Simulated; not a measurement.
The coordinates of a crystal:

```xyz
12
Lattice="5.0166 0.0000 0.0000 -2.5083 4.3445 0.0000 0.0000 0.0000 8.0566" Properties=species:S:1:pos:R:3 pbc="T T T"
Co    2.5083    0.0000    4.0283
Co    2.5083    0.0000    0.0000
Co   -1.2541    2.1722    4.0283
Co   -1.2541    2.1722    0.0000
Co    1.2541    2.1722    0.0000
Co    1.2541    2.1722    4.0283
Mn    0.0000    2.8963    6.0425
Sn    0.0000    2.8963    2.0142
Sn    2.5083    1.4482    6.0425
Mn    2.5083    1.4482    2.0142
Sn    0.0000    0.0000    4.0283
Mn    0.0000    0.0000    0.0000
```

### Describe what this structure looks like.

Formula: MnCo2Sn. The lattice is primitive hexagonal and the space group P-3m1 (No. 164). One cell contains 3 Mn, 6 Co, 3 Sn, 12 atoms in all. The Mn atoms are each bonded to six Co at 2.48 to 2.51 Å. Sn is coordinated by six Co at 2.48 to 2.51 Å. Co takes two kinds of site: 3f with four Co, four Sn and two Mn (2.51 Å to Co, 2.48 to 2.51 Å to Sn, 2.48 Å to Mn); 3e with four Co, four Mn and two Sn (2.51 Å to Co, 2.48 to 2.51 Å to Mn, 2.48 Å to Sn). Not all metal-metal contacts are counted. The bonds build a three-dimensional framework.

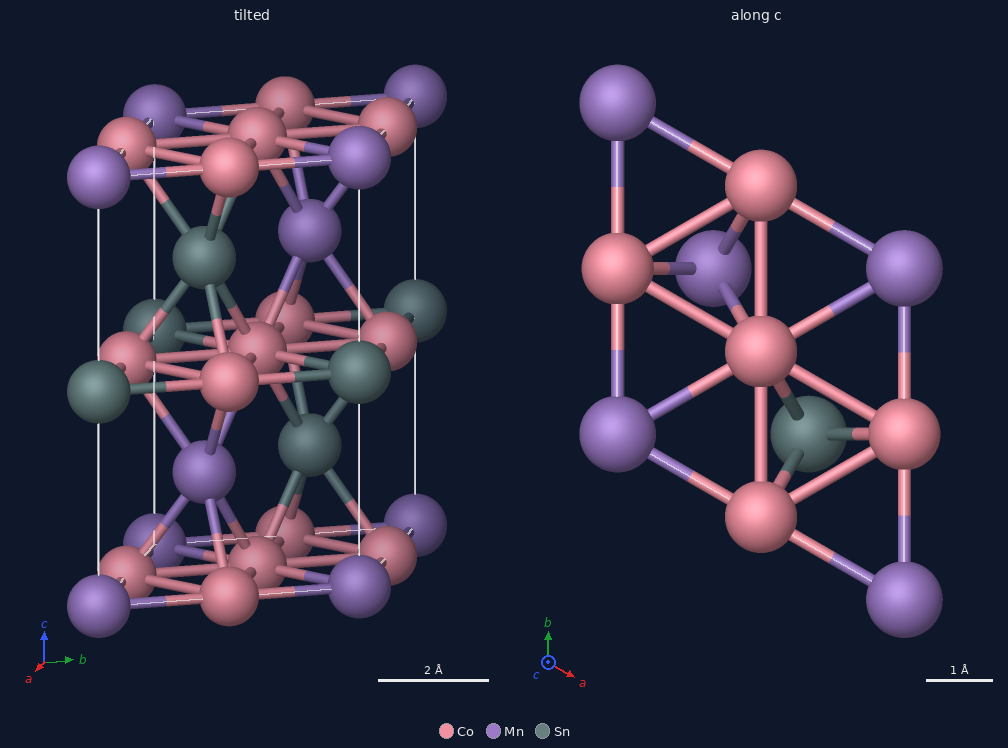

Shown here is a ball-and-stick view of the crystal, taken slightly off an axis and along the c axis. Atoms at the boundary of the conventional unit cell (the box) are drawn once for each face, edge or corner they touch. Colours: manganese light purple, cobalt pink, tin teal.

Provenance: a structure listed in the Materials Project, with elements exchanged, so it need not be a known form of the compound. Earlier steps of the study, as a rule a relaxation of our own, may have changed the cell and positions, so they can lie some per cent off the listed ones. It was set up as input for a calculation with the program.

Run time: the PBEsol cell relaxation behind this (12 atoms in its input) was stopped at its time limit after 1.8 min of wall time on 2 threads of virtual AMD Turin (Zen 5), with a peak memory of 2.7 GiB. Command: `dft run input.yaml --threads 2 --pin off --max-ram 5120MiB --backend cpu --events-out ev --progress --plain --runs-dir out`. The host was shared, so the time is rough. The program was a development build.
